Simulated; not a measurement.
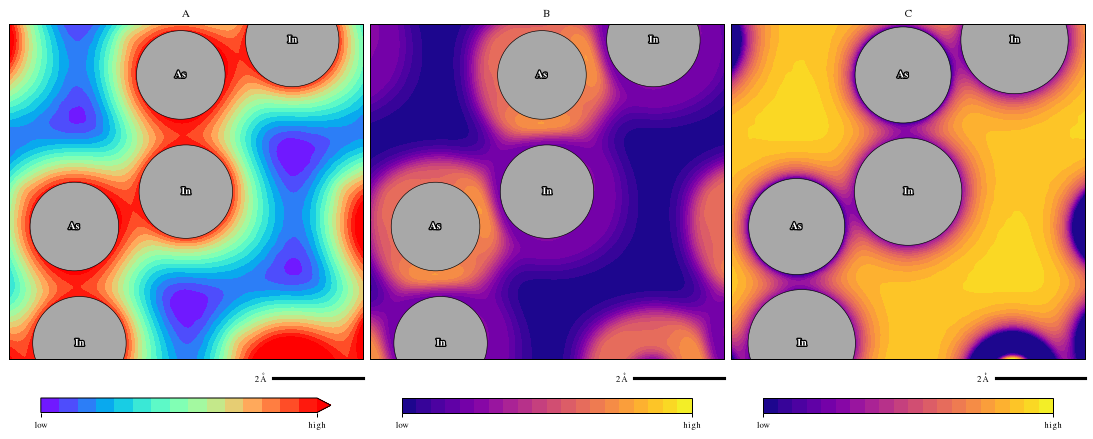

InGaAs2: 3 fields on the (100) plane of the calculation cell, with unlabelled colour scales. Grey discs cover the atomic cores.

Space group P-4m2; a structure from a database of computed crystals, not necessarily the ambient phase.

Theory: DFT PBEsol, scalar-relativistic, plane waves, PAW.

```
In Ga As
1.0
    -4.14412    0.00000    0.00000
     0.00000    4.14412    5.90400
     0.00000    4.14412   -5.90400
In Ga As
2 2 4
Direct
  0.00000 0.25000 0.75000
  0.00000 0.75000 0.25000
  0.50000 0.75000 0.75000
  0.50000 0.25000 0.25000
  0.50000 0.38485 0.61515
  0.50000 0.88485 0.11515
  0.00000 0.36515 0.13485
  0.00000 0.86515 0.63485
```

**Match the panels to the quantities (electron localisation function, electrostatic potential energy of an electron and valence pseudo-density).**

Panel A: valence pseudo-density. Panel B: electron localisation function. Panel C: electrostatic potential energy of an electron (low next to the atoms, rising into the space between them). From the grid: In–As (2.61 Å): ρ is about 0.42 e/Å³ halfway; the ELF peaks at about 0.75 between the atoms.

Run time: a run of the PBEsol single point behind this (8 atoms in its input) took 2.4 min of wall time on one thread of Arm Neoverse V2, with a peak memory of 0.84 GiB. The command was `dft run input.yaml --threads 1 --pin off --max-ram 2560MiB --backend cpu --events-out ev --progress --plain --runs-dir out`. The host was shared with other jobs. The program was a development build.
